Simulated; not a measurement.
**A Fermi-surface study of TiRh (Pm-3m)**

The calculation's input:

```yaml
crystal:
  lattice:
    - [3.115202, 0.0, 0.0]
    - [0.0, 3.115202, 0.0]
    - [0.0, 0.0, 3.115202]
  atoms:
    - { symbol: Ti, position: [0.5, 0.5, 0.5] }
    - { symbol: Rh, position: [0.0, 0.0, 0.0] }
basis:
  ecutwfc: 500
kpoints:
  mp_grid: { grid: [12, 12, 12] }
hamiltonian:
  xc: r2scan
scf:
  occupations: { method: gaussian, width: 0.05 }
output:
  forces: true
  eigenvalues: true
  eigenstates:
    nscf_kmesh: { grid: [34, 34, 34] }
    top_band: c6
    de_dk: true
    localisation: true
  stress: true
checkpoint:
  write: ck
  compress: false
  write_wavefunctions: false
  write_every: 100000
```

Run with:

```sh
dft run input.yaml --threads 1 --pin off --max-ram 3072MiB --backend cpu --events-out ev --progress --plain --runs-dir out
```

Computed with DFT r2SCAN, scalar-relativistic, plane waves, PAW; levels and slopes on a dense k mesh at the converged density. No spin polarisation. The levels come from a k mesh of 34×34×34 points. Cell and positions as given, without relaxation (residual pressure −5 GPa). The cell comes from a database of computed structures, not from a measurement.

## 1. The sheets

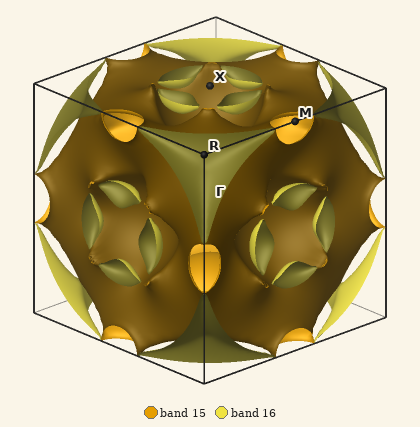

Computed Fermi surface of this crystal. Each colour is one band. The brighter face of a sheet looks towards empty states.

Question: Describe the Fermi surface sheet by sheet.

Answer: Two bands cross the Fermi level; this is a three-dimensional metal.

Band 15: a multiply connected open sheet, with filled and empty regions both running through the repeated zones in all directions (the band is filled at R and X and empty at Γ and M).
Band 16: one electron pocket centred at R (6.0 % of the zone) and twelve electron pockets on the X–M line (each 0.13 % of the zone).
A pocket cut by a face of the zone is counted once with the part on the opposite face.

## 2. Speeds

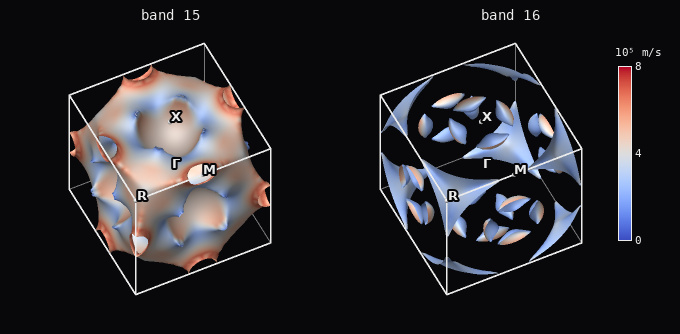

Fermi surface of this crystal, coloured by the Fermi speed.

Question: Give the range and mean of the Fermi speed for each band.

Answer: Band 15: 2.6 to 6.6 × 10⁵ m/s over most of the sheet, 4.1 × 10⁵ m/s on average over states. Band 16: 2.0 to 5.2 × 10⁵ m/s over most of the sheet, 2.8 × 10⁵ m/s on average over states.

Question: Which of these bands adds most to the density of states at the Fermi level?

Answer: Band 15, with 1.8 of 2.8 states/eV per cell.

## 3. Weight on the atoms

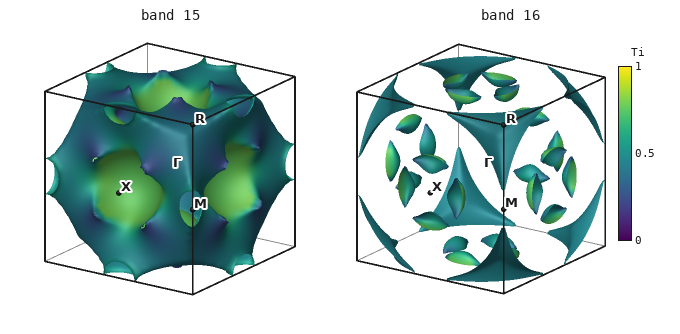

Fermi surface of this crystal, coloured by the weight of the states on Ti (Voronoi cells).

Question: On which elements do the states at the Fermi level lie?

Answer: Band 15: Ti (54 %) and Rh (46 %). Band 16: Rh (51 %) and Ti (49 %).

## 4. Cuts and bands

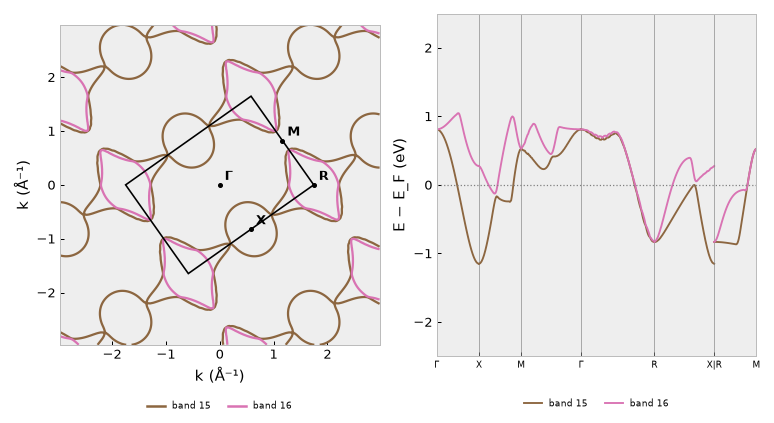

This crystal: cut through the Fermi surface in the plane through Γ, R and M, and the bands that cross the Fermi level.

Question: Give each band's level at the labelled points, in eV from the Fermi level.

Answer:
```tsv
band	Γ	R	M	X
band 15	+0.81	−0.83	+0.53	−1.15
band 16	+0.81	−0.83	+0.53	+0.28
```

Negative values are filled states.

Spin-orbit coupling is left out; with Rh it can split, shift or remove sheets. A magnetic state wasn't tried and may lie lower. Necks and pockets thinner than about two mesh steps aren't resolved, so separate pockets may in truth be joined.

The run (self-consistency and the dense mesh) took 47 s on 1 thread of Arm Neoverse V2 (shared host), peak memory 0.71 GiB.
